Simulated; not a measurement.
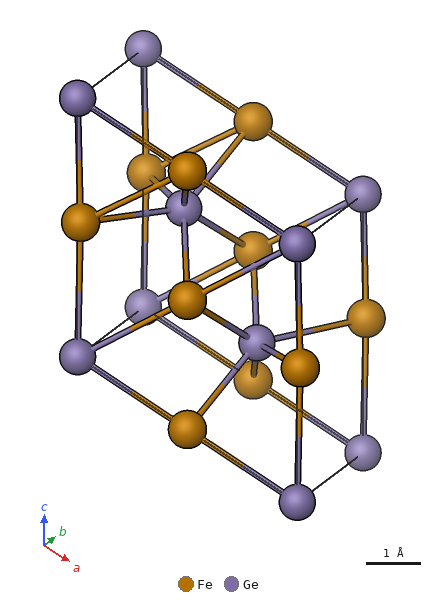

We look at a ball-and-stick model of the crystal slightly off an axis. Thin lines show the conventional unit cell, with boundary atoms drawn in all their periodic places. Cell: a = 4.99 Å, b = 4.12 Å, c = 4.99 Å, α = 90.00°, β = 120.00°, γ = 90.00°.

Provenance: a structure listed in the Materials Project. The cell was then strained or its atoms displaced on purpose. It went into a calculation with the program.

**What can be read from this drawing?**

Formula: FeGe. It belongs to space group Pm (No. 6) and has a primitive monoclinic lattice. In the cell are 3 Fe, 3 Ge, which makes 3 formula units.

Electronic-structure method: DFT r2SCAN, scalar-relativistic, plane waves, PAW. Parameters: 500 eV cutoff, k-points about 0.19 Å⁻¹ apart, Gaussian smearing of 0.05 eV, collinear spins.

**Which atoms carry magnetic moments in this run, and how do they order?**

The state reached is ferromagnetic. Sizes: Fe 2.4 μB; net moment 6.9 μB in the run's cell of 6 atoms.

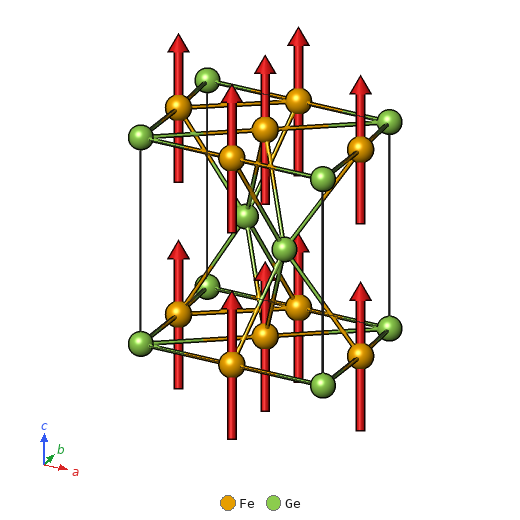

Site moments above 0.25 μB as arrows, small induced ones on non-metal atoms left out (red along the largest or up, blue against, purple across). The run's cell of 6 atoms is drawn, so axes and origin can differ from the first picture.

**What is the band gap, if any?**

No gap: in this calculation bands cross the Fermi level.

**Are forces and stress small enough to call this relaxed?**

No. The largest force is 1.40 eV/Å, on Fe. The pressure is 0.5 GPa, so the cell would expand. The stress isn't hydrostatic: its largest component is 0.8 GPa in size.

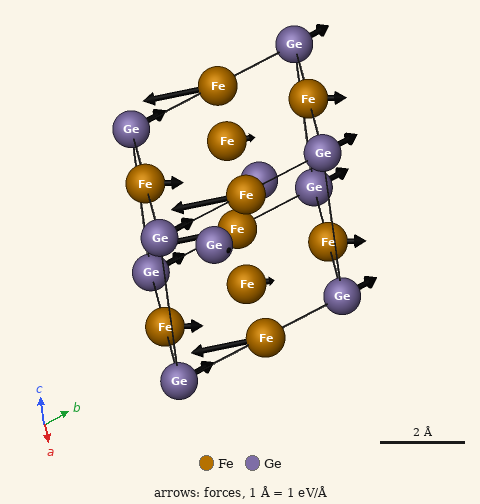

The forces as arrows. The run's cell of 6 atoms is drawn, so axes and origin can differ from the first picture.

Run time: the r2SCAN single point behind this (6 atoms in its input) took 5.1 min of wall time on 4 threads of Arm Neoverse N1, with a peak memory of 1.8 GiB. Command: `dft run input.yaml --threads 4 --pin off --max-ram 7168MiB --backend cpu --events-out ev --progress --plain --runs-dir out`. The host was shared with other jobs. The program was a development build.
